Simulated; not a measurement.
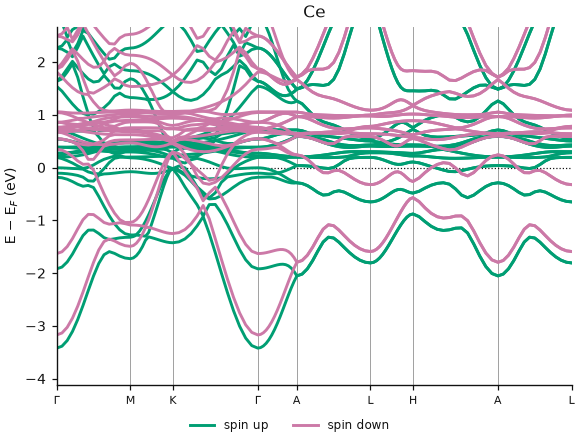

Band structure. Energies are counted from the Fermi level. The path runs straight from each named point to the next.

Q: What lattice type does the k path imply?

A: A hexagonal (primitive) lattice: the path Γ–M–K–Γ–A–L–H–A–L runs through the special points of its Brillouin zone.

Structure: Ce, space group P6_3/mmc (No. 194), 2 atoms in the cell.

Level of theory: DFT, PBE, PAW with the program's default frozen-core files, scalar-relativistic, spin-polarised, 12×12×6 k mesh.

Q: Is there a gap at the Fermi level?

A: A metal: bands cross the Fermi level along this path.

Q: Which levels at H lie nearest to the Fermi level?

A: At H the nearest levels lie 0.26 eV below and 0.11 eV above the Fermi level.

The run may have settled in a state above the lowest, so this need not be the ground state.

Timing: the run behind this (2 atoms in its input) needed 38 s (wall time) on one thread of Intel Xeon Platinum 8488C (Sapphire Rapids), with a peak memory of 0.62 GiB. The host was shared, and the program was a development build.
